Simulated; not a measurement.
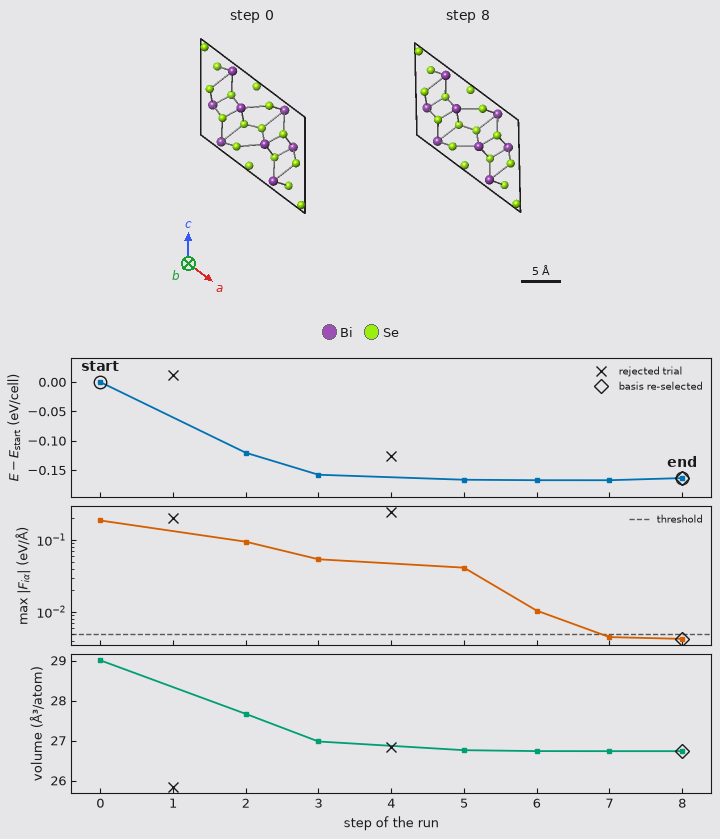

First and last geometry of a relaxation of crystalline BiSe2 (set up in C2/m), with the history of the run. A ball-and-stick model of the conventional cell (2 times the calculation's cell), seen along the b axis. Lengths and directions refer to the drawn axes.

These are results of DFT PBEsol, scalar-relativistic, plane waves, PAW, not measurements. Settings: plane-wave cutoff 420 eV; k-point mesh 8 × 8 × 4; occupations gaussian; smearing width 0.02 eV; no spin polarisation; cell and atoms relaxed; force threshold 0.005 eV/Å; at most 80 steps.

Read the history and describe the run.

It converged. The largest moves relative to the cell, 0.20 Å, are those of Bi atoms. By element the largest moves are Bi 0.20 Å, Se 0.09 Å. The drawn cell changes as follows: a 16.795 → 16.656 Å (−0.8 %), b 4.192 → 4.131 Å (−1.5 %), c 12.384 → 11.843 Å (−4.4 %), β 127.0° → 128.0°; the volume changes by −7.8 %. Among the contacts that change: Bi–Se 3.719 → 3.439 Å, Bi–Se 3.727 → 3.455 Å, Bi–Se 3.649 → 3.379 Å, Bi–Se 2.716 → 2.758 Å. Among the angles between lasting bonds that change: Se–Bi–Se 161.5° → 156.0°, Se–Bi–Se 77.5° → 74.2°, Se–Bi–Se 164.3° → 161.0°. The space group stays C2/m (No. 12). Over 5 accepted moves (8 points after the start) the energy falls by 0.163 eV per cell of the calculation. The largest force component goes from 0.19 to 0.0042 eV/Å. Pressure: −1.40 GPa at the start and 0.00 GPa at the end. The line search rejected the trial steps at points 1, 4 of the run, counted from 0. The SCF was repeated once at an unchanged geometry on a basis and grid sized afresh for the cell, which shifted the energy by 3.6 meV per cell of the calculation at most. The run took 18 min on 2 threads of Intel(R) Xeon(R) Platinum 8259CL CPU @ 2.50GHz (Skylake/Cascade Lake), on a shared host, peak memory 2.3 GiB.

```
step  E − E(0), meV/atom  largest force component, eV/Å  pressure, GPa  volume, Å³/atom                      note
   0                0.00                         0.1877          -1.40           29.005                          
   1                1.05                         0.2050           2.42           25.840                  rejected
   2              -10.02                         0.0951          -0.28           27.667                          
   3              -13.14                         0.0541          -0.01           26.977                          
   4              -10.54                         0.2447          -0.41           26.836                  rejected
   5              -13.85                         0.0414           0.00           26.760                          
   6              -13.92                         0.0104           0.01           26.737                          
   7              -13.92                         0.0045           0.00           26.735                          
   8              -13.62                         0.0042           0.00           26.735  same geometry, new basis
```
